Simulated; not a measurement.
# What a change does: single-point calculation on CeCo3B2

System: CeCo3B2 (P6/mmm, 6 atoms in the cell).
Method of run 1: DFT, r2SCAN, plane waves, PAW, no spin polarisation.

The structure derives from an entry of the Crystallography Open Database. Text and figures count atoms from 1; the logs count them from 0 in places.

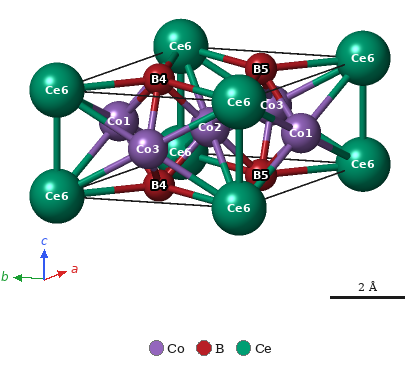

Fig. 1: The structure (ball-and-stick view of the cell of the calculation, seen at an oblique angle; atoms are numbered from 1 in the order of the input).

## Input, run 1
```yaml
crystal:
  lattice:
    - [5.061, 0.0, 0.0]
    - [-2.5305, 4.38295, 0.0]
    - [0.0, 0.0, 3.038]
  atoms:
    - { symbol: Co, position: [0.5, 0.0, 0.5] }
    - { symbol: Co, position: [0.5, 0.5, 0.5] }
    - { symbol: Co, position: [0.0, 0.5, 0.5] }
    - { symbol: B, position: [0.3333, 0.6667, 0.0] }
    - { symbol: B, position: [0.6666, 0.3333, 0.0] }
    - { symbol: Ce, position: [0.0, 0.0, 0.0] }
  symmetry: { tolerance: 0.0003 }
kpoints:
  mp_grid: { grid: [4, 4, 6], shift: [0, 0, 0] }
magnetization:
  spin_polarized: false
scf:
  occupations: { method: fermi_dirac }
hamiltonian:
  pseudopotentials: { kind: paw }
  xc: r2scan
basis:
  ecutwfc: 500
output:
  forces: true
  stress: true
  eigenvalues: true
  write_density: true
  write_potential: true
  elf: true
  volumetric_format: npy
accuracy: medium
```

Command:
```bash
dft run input.yaml --threads 1 --pin off --max-ram 2560MiB --backend cpu --events-out ev --progress --plain --runs-dir out
```

Hardware: 1 thread of Arm Neoverse V2, 24 GiB of memory available, shared host.

## Output, shortened to warnings, some set-up lines, iterations and results (run 1)
```
Warning: the atoms were moved onto the symmetric positions of the space group found under crystal.symmetry.tolerance 3.0e-4 (fractional; no operation is sought that the atoms, as they stand in a round, miss by more than twice it, and no atom is moved by as much as it), and the run uses the moved positions. Before a round's move an operation carried an atom to 4.22e-4 Å from where it should land, …
Basis set: ecut = 500 eV, 1697 PW (Γ), exchange–correlation on 160×160×96 points (64 copies of the dense FFT grid, shifted against one another)
Symmetry: 24 space group operations
k-points: 16 of 96
Initial density: superposition of atomic densities (chi_scale 0.1, normalization cell, long waves kept (reshape's long-wave potential 0.00 eV rms))
[...]
SCF iter   1: F=—  HF=-22304.292212 eV  |F-HF|=—  |Δ(HF+E_count)|=         —  Δρ=1.46e-1  dr2=9.40e0  dr2_τ=3.97e-1  ethr=3.10e-3  ⟨swp⟩=5.1  Hψ=2813  notcnv=0  defer=7
SCF iter   2: F=—  HF=-22301.159299 eV  |F-HF|=—  |Δ(HF+E_count)|=    3.13e0  Δρ=8.61e-2  dr2=4.43e0  dr2_τ=1.97e-1  ethr=3.10e-3  ⟨swp⟩=5.1  Hψ=1574  notcnv=0  defer=25
SCF iter   3: F=—  HF=-22301.820149 eV  |F-HF|=—  |Δ(HF+E_count)|=   6.61e-1  Δρ=1.28e-1  dr2=6.88e0  dr2_τ=2.05e-1  ethr=3.10e-3  ⟨swp⟩=4.7  Hψ=2153  notcnv=0  defer=16
SCF iter   4: F=—  HF=-22300.475480 eV  |F-HF|=—  |Δ(HF+E_count)|=    1.34e0  Δρ=1.28e-2  dr2=1.08e-1  dr2_τ=8.42e-3  ethr=3.10e-3  ⟨swp⟩=3.2  Hψ=1240  notcnv=0  defer=4
SCF iter   5: F=—  HF=-22300.504899 eV  |F-HF|=—  |Δ(HF+E_count)|=   2.94e-2  Δρ=7.04e-3  dr2=2.35e-2  dr2_τ=8.84e-4  ethr=1.56e-4  ⟨swp⟩=2.7  Hψ=1351  notcnv=0
[... 9 lines ...]
SCF iter  15: F=—  HF=-22299.747147 eV  |F-HF|=—  |Δ(HF+E_count)|=   3.07e-7  Δρ=3.31e-5  dr2=5.28e-7  dr2_τ=5.54e-8  ethr=2.54e-9  ⟨swp⟩=2.0  Hψ=1252  notcnv=0
SCF iter  16: F=—  HF=-22299.747146 eV  |F-HF|=—  |Δ(HF+E_count)|=   6.93e-7  Δρ=2.82e-5  dr2=4.52e-7  dr2_τ=3.95e-9  ethr=7.65e-10  ⟨swp⟩=2.0  Hψ=1145  notcnv=0
SCF iter  17: F=—  HF=-22299.747146 eV  |F-HF|=—  |Δ(HF+E_count)|=   3.62e-7  Δρ=1.55e-5  dr2=1.31e-7  dr2_τ=7.33e-9  ethr=6.55e-10  ⟨swp⟩=1.3  Hψ=725  notcnv=0
SCF iter  18: F=-22299.747146 eV  HF=-22299.747146 eV  |F-HF|=6.58e-8  |Δ(HF+E_count)|=   1.34e-7  Δρ=8.23e-6  dr2=6.42e-8  dr2_τ=7.40e-10  ethr=1.45e-10  ⟨swp⟩=6.6  Hψ=4916  …
SCF 1 converged in 18 iterations: F = -22299.747146 eV  dr2 = 6.42e-8
SCF converged after 18 iterations
Free energy (F): -22299.747146 eV
Harris-Foulkes:  -22299.747146 eV  (|F-HF|=6.58e-8)
Internal energy: -22299.637262 eV  (E = F + TS)
E sigma→0 (E₀):  -22299.692204 eV
Entropy (-TS):   -0.109884 eV (-18.314 meV/atom)
Fermi energy:    17.609138 eV
--- Per-component energies (eV) ---
  E_band       = -758.725511
  E_kinetic    = 1846.979330
  E_local      = -10570.025141  (includes V_loc(G=0)·N_el)
  E_nonlocal   = 1333.329647
  E_hartree    = 4553.299928
  E_xc         = -762.049019
  E_vxc        = -1060.912830  (∫ρ·V_xc dr)
  E_paw        = -10222.627415  (= ΣΔE_a)
  E_vpaw       = -1478.425142  (= ΣTr[D̂ρ^β])
  E_aug_tail   = 0.000112  (compensation charges beyond the density's cutoff)
  E_vtau       = 63.743629  (kinetic-family band-sum trace: ∫τ·v_τ [+ j·A + Jᵃ·Aᵃ] dr)
  E_ewald      = -8477.704577
  E_core_change = -0.840126  (= ΣΔE_core)
  E_smearing   = -0.109884  (= −TS)
  E_closure    = -0.000000  (closes the sum)
  Σ components = -22299.747146   (vs F -22299.747146, Δ=0.00e0)
--- Forces (eV/Å), atoms counted from 1 ---
  atom   1  Co     0.00000000     0.00000000     0.00000000
  atom   2  Co    -0.00000000    -0.00000000     0.00000000
  atom   3  Co     0.00000000    -0.00000000     0.00000000
  atom   4  B      0.00000000     0.00000000     0.00000000
  atom   5  B      0.00000000    -0.00000000     0.00000000
  atom   6  Ce     0.00000000     0.00000000     0.00000000
  max |Σ_I F_I| component: 3.70e-17 eV/Å
--- Stress (GPa, compression-positive) ---
       -6.632751       0.000000       0.000000
        0.000000      -6.632751       0.000000
        0.000000       0.000000      -8.605107
  P = ⅓ Tr σ = -7.2902 GPa (-72.902 kbar)
```

For run 2 the input was changed thus:
```diff
+  mixing: { preconditioner: ldos }
+  dispersion: d4
-accuracy: medium
+accuracy: high
```

What does this change do to the results?

The total energies belong to different models, so their difference says nothing on which is more stable or more accurate. The pressure goes from −7.29 to −9.18 GPa. The SCF takes 30 iterations against 18. On the same kind of shared host run 2 took about 1.8 times as long.

## Output, shortened to warnings, some set-up lines, iterations and results (run 2)
```
Warning: the atoms were moved onto the symmetric positions of the space group found under crystal.symmetry.tolerance 3.0e-4 (fractional; no operation is sought that the atoms, as they stand in a round, miss by more than twice it, and no atom is moved by as much as it), and the run uses the moved positions. Before a round's move an operation carried an atom to 4.22e-4 Å from where it should land, …
Basis set: ecut = 500 eV, 1697 PW (Γ), exchange–correlation on 225×225×135 points (125 copies of the dense FFT grid, shifted against one another)
Symmetry: 24 space group operations
k-points: 16 of 96
Initial density: superposition of atomic densities (chi_scale 0.1, normalization cell, long waves kept (reshape's long-wave potential 0.00 eV rms))
[...]
SCF iter   1: F=—  HF=-22304.900463 eV  |F-HF|=—  |Δ(HF+E_count)|=         —  Δρ=1.45e-1  dr2=8.97e0  dr2_τ=3.93e-1  ethr=3.10e-3  ⟨swp⟩=5.1  Hψ=2820  notcnv=0  defer=5
SCF iter   2: F=—  HF=-22357.990692 eV  |F-HF|=—  |Δ(HF+E_count)|=    5.31e1  Δρ=1.05e-1  dr2=1.02e1  dr2_τ=9.59e-1  ethr=3.10e-3  ⟨swp⟩=4.2  Hψ=2301  notcnv=0  defer=25
SCF iter   3: F=—  HF=-22300.725735 eV  |F-HF|=—  |Δ(HF+E_count)|=    5.73e1  Δρ=1.39e-2  dr2=8.82e-2  dr2_τ=2.30e-2  ethr=3.10e-3  ⟨swp⟩=4.1  Hψ=1584  notcnv=0  defer=1
SCF iter   4: F=—  HF=-22300.592006 eV  |F-HF|=—  |Δ(HF+E_count)|=   1.34e-1  Δρ=8.51e-3  dr2=4.93e-2  dr2_τ=1.82e-3  ethr=1.28e-4  ⟨swp⟩=2.1  Hψ=1376  notcnv=0
SCF iter   5: F=—  HF=-22300.599288 eV  |F-HF|=—  |Δ(HF+E_count)|=   7.28e-3  Δρ=8.39e-3  dr2=2.97e-2  dr2_τ=5.38e-4  ethr=7.15e-5  ⟨swp⟩=2.1  Hψ=1200  notcnv=0
[... 21 lines ...]
SCF iter  27: F=—  HF=-22300.591101 eV  |F-HF|=—  |Δ(HF+E_count)|=  1.46e-11  Δρ=3.26e-7  dr2=2.71e-11  dr2_τ=2.76e-12  ethr=1.00e-12  ⟨swp⟩=1.0  Hψ=720  notcnv=0
SCF iter  28: F=—  HF=-22300.591101 eV  |F-HF|=—  |Δ(HF+E_count)|=  2.33e-10  Δρ=2.36e-7  dr2=2.00e-11  dr2_τ=2.41e-12  ethr=1.00e-12  ⟨swp⟩=1.1  Hψ=721  notcnv=0
SCF iter  29: F=—  HF=-22300.591101 eV  |F-HF|=—  |Δ(HF+E_count)|=  2.36e-10  Δρ=1.55e-7  dr2=9.21e-12  dr2_τ=1.38e-12  ethr=1.00e-12  ⟨swp⟩=1.2  Hψ=723  notcnv=0
SCF iter  30: F=-22300.591101 eV  HF=-22300.591101 eV  |F-HF|=3.64e-12  |Δ(HF+E_count)|=  1.02e-10  Δρ=8.65e-8  dr2=3.41e-12  dr2_τ=1.45e-13  ethr=1.00e-12  ⟨swp⟩=5.0  …
SCF 1 converged in 30 iterations: F = -22300.591101 eV  dr2 = 3.41e-12
SCF converged after 30 iterations
Free energy (F): -22300.591101 eV
Harris-Foulkes:  -22300.591101 eV  (|F-HF|=3.64e-12)
Internal energy: -22300.481213 eV  (E = F + TS)
E sigma→0 (E₀):  -22300.536157 eV
Entropy (-TS):   -0.109888 eV (-18.315 meV/atom)
Fermi energy:    17.609114 eV
--- Per-component energies (eV) ---
  E_band       = -758.725504
  E_kinetic    = 1846.978982
  E_local      = -10570.008590  (includes V_loc(G=0)·N_el)
  E_nonlocal   = 1333.329338
  E_hartree    = 4553.283066
  E_xc         = -762.048972
  E_vxc        = -1060.912748  (∫ρ·V_xc dr)
  E_paw        = -10222.626490  (= ΣΔE_a)
  E_vpaw       = -1478.422417  (= ΣTr[D̂ρ^β])
  E_aug_tail   = 0.000112  (compensation charges beyond the density's cutoff)
  E_vtau       = 63.743619  (kinetic-family band-sum trace: ∫τ·v_τ [+ j·A + Jᵃ·Aᵃ] dr)
  E_ewald      = -8477.704577
  E_disp       = -0.843955  (pairwise vdW)
  E_core_change = -0.840126  (= ΣΔE_core)
  E_smearing   = -0.109888  (= −TS)
  E_closure    = -0.000000  (closes the sum)
  Σ components = -22300.591101   (vs F -22300.591101, Δ=0.00e0)
--- Forces (eV/Å), atoms counted from 1 ---
  atom   1  Co     0.00000000     0.00000000     0.00000000
  atom   2  Co     0.00000000    -0.00000000     0.00000000
  atom   3  Co    -0.00000000    -0.00000000     0.00000000
  atom   4  B     -0.00000000     0.00000000     0.00000000
  atom   5  B      0.00000000    -0.00000000     0.00000000
  atom   6  Ce     0.00000000     0.00000000     0.00000000
  max |Σ_I F_I| component: 1.85e-17 eV/Å
--- Stress (GPa, compression-positive) ---
       -8.565959       0.000000       0.000000
        0.000000      -8.565959       0.000000
        0.000000       0.000000     -10.417908
  P = ⅓ Tr σ = -9.1833 GPa (-91.833 kbar)
```

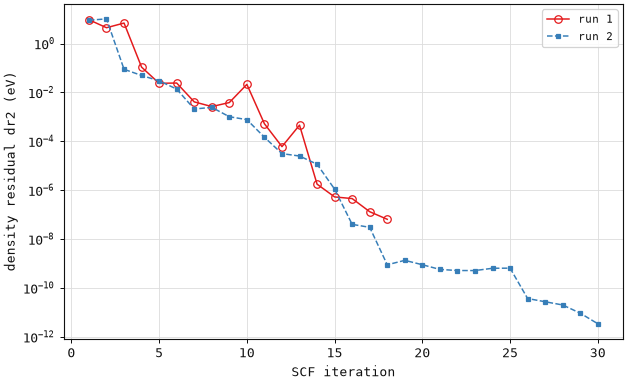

Fig. 2: Convergence of the two runs: density residual dr2 against the SCF iteration. Run 1 takes 18 iterations in all, and run 2 takes 30.

## The two runs side by side

```csv
quantity,run 1,run 2
outcome,converged,converged
free energy per atom (eV),−3716.6245,−3716.7652
"energy per atom, smearing taken to zero (eV)",−3716.6154,−3716.7560
pressure (GPa),−7.29,−9.18
largest force (eV/Å),0.000,0.000
SCF iterations,18,30
irreducible k-points,16,16
plane waves at Γ,1697,1697
wall time (shared host),21 s,37 s
```

For both runs: Warnings: the structure was made exactly symmetric. The f shell of Ce is treated without spin polarisation, U or localised f states, so volume, moduli and energies can differ much from those of the real material. For run 1: The cell is under a tension of 7.3 GPa at this level, so it is not at its volume of zero pressure. For run 2: The cell is under a tension of 9.2 GPa at this level, so it is not at its volume of zero pressure.
